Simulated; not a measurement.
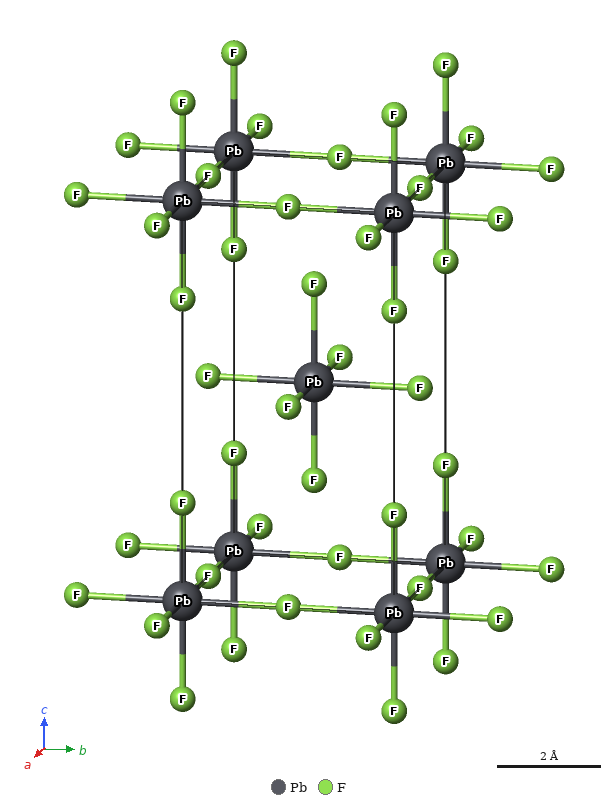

Figure: ball-and-stick view slightly off an axis. The outline marks the conventional unit cell. A few atoms beyond the faces are included.

Lattice: a = 4.25 Å, b = 4.25 Å, c = 8.03 Å, α = 90.00°, β = 90.00°, γ = 90.00°.

The bonds drawn are F–Pb up to 2.58 Å (cut-off distances).

The composition is PbF4.

Q: To which lattice type does it belong?

A: Body-centred tetragonal.

Q: Name the space group.

A: I4/mmm (No. 139), with Pb on 2a, F on 4e and F on 4c.

Q: To which atoms is each Pb bonded?

A: Each Pb has six F in a distorted octahedral arrangement at about 2.0 to 2.1 Å.

Q: What kind of network do the bonds form?

A: The bonds build PbF4 layers parallel to (001).

The structure was taken from a structure as deposited in the Crystallography Open Database. Earlier steps of the study may have refined or changed the cell and positions. It was set up as input for a calculation with the program.

Run time: the PBE relaxation behind this (5 atoms in its input) lasted 0.1 s of wall time on one thread (processor not recorded). Command: `dft run input.yaml --threads 1 --pin off --max-ram 1331MiB --backend cpu --events-out ev --progress --plain --runs-dir out`. The program was a development build.
